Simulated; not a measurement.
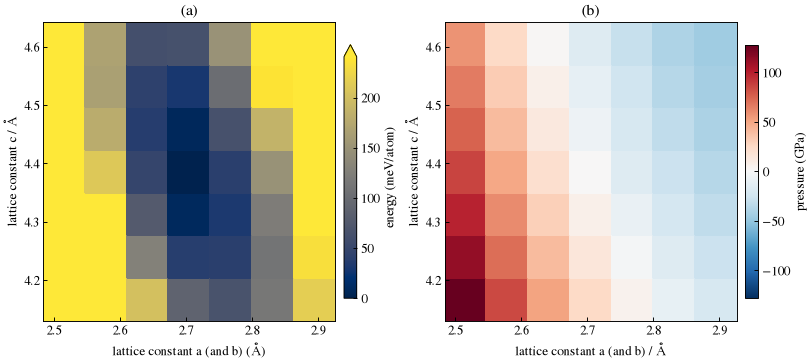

Ir (P6_3/mmc, No. 194; 2 atoms in the cell). The energy is mapped over the lattice constants a and c of the conventional cell. Coordinates scanned: (1) lattice constant a (and b); (2) lattice constant c. Nothing is relaxed (symmetry fixes all fractional coordinates). The scan uses a 7 × 7 grid. Points are written as (first, second). Energies: meV/atom, counted from the lowest grid point. These are results of DFT LDA, scalar-relativistic, plane waves, PAW, not measurements. Settings: cutoff 420 eV, k-mesh 18×18×10 in the order of the run's cell vectors, gaussian smearing 0.15 eV, no spin polarisation.

Panel (a) is the energy; panel (b) is the computed pressure, in GPa.

Drawn: one coloured cell a grid point, one colour for all values above the top of the scale.

How does the pressure vary over the map, and what is it at the lowest grid point?

It runs from −46 GPa at (2.895 Å, 4.606 Å) to 128 GPa at (2.516 Å, 4.167 Å). At the lowest grid point, (2.705 Å, 4.386 Å), it is 0 GPa.

| lattice constant c ↓, lattice constant a (and b) → | 2.516 | 2.579 | 2.642 | 2.705 | 2.768 | 2.832 | 2.895 |
| --- | --- | --- | --- | --- | --- | --- | --- |
| 4.606 | 58 | 26 | 2 | −16 | −30 | −39 | −46 |
| 4.532 | 66 | 33 | 7 | −12 | −26 | −36 | −43 |
| 4.459 | 76 | 41 | 14 | −6 | −21 | −32 | −40 |
| 4.386 | 87 | 50 | 22 | 0 | −16 | −28 | −37 |
| 4.313 | 99 | 60 | 30 | 7 | −10 | −23 | −32 |
| 4.240 | 113 | 72 | 40 | 16 | −3 | −17 | −28 |
| 4.167 | 128 | 85 | 51 | 25 | 5 | −10 | −22 |

PAW datasets: the set soft_1.

Cost: a run of the calculation behind this (2 atoms in its input) took 8.8 min (wall time) on one thread of Arm Neoverse N1. Launch command: `dft run input.yaml --threads 1 --pin off --max-ram 2048MiB --backend cpu --events-out ev --progress --plain --runs-dir out`. The host was shared, and the program was a development build.
